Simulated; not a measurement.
System: TiSi, space group Amm2 (No. 38).

The given structure:
```xyz
2
Lattice="3.7989 0.0000 0.0000 0.0000 1.8067 2.1395 0.0000 -1.8067 2.1395" Properties=species:S:1:pos:R:3 pbc="T T T"
Ti    0.0000    0.0000    0.1919
Si    1.8995    0.0000    2.3819
```

Method: one atom of a crystal moved over a plane, all else fixed, by plane-wave density functional theory with PAW datasets, free energies less that of the undisturbed cell. Level: PBEsol, no spin polarisation.

wave cutoff 420 eV; k mesh 12×18×18; occupations Gaussian; smearing width 0.15 eV; k shift (0, 0, 0) (mesh steps); start as given; moved atom 1; direction 1 (0, 1, 0) (Cartesian unit vector); direction 2 (0, 0, 1) (Cartesian unit vector).

Describe the result: the map of the energy change over displacement d2 and displacement d1. The grid: displacement d2 −0.3, −0.15, 0, 0.15, 0.3 Å; displacement d1 −0.3, −0.15, 0, 0.15, 0.3 Å.

At the origin the energy is lower than all eight neighbouring grid points, so a minimum lies at or close to the given structure. The energy change is least, 0.0000 eV/cell, at displacement d2 of 0 Å and displacement d1 of 0 Å, and largest, 0.3257 eV/cell, at displacement d2 of −0.3 Å and displacement d1 of −0.3 Å (and at equivalent points). Near the origin the softest direction lies along displacement d2; the curvature across the valley is 7.5 times that along it.

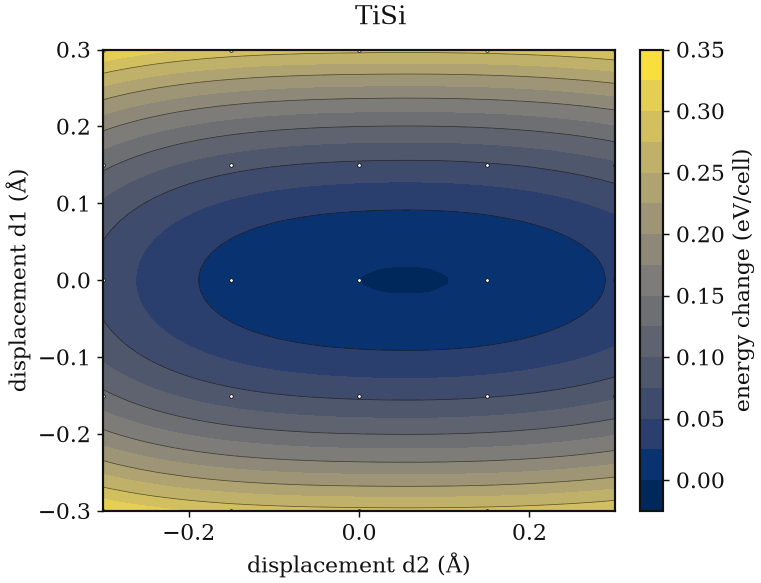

Limits of the calculation: reference crystal is not relaxed.

Time and hardware: 15 of the runs behind this (PBEsol single point; inputs of 2 atoms) took 9.9 to 26 s of wall time each (median 23 s), on one thread of AMD EPYC 7R43 (Zen 3) or Intel Xeon 6975P-C (Granite Rapids). Launch command: `dft run input.yaml --threads 1 --pin off --max-ram 2560MiB --backend cpu --events-out ev --progress --plain --runs-dir out`. The hosts were shared with other jobs. The program was a development build.
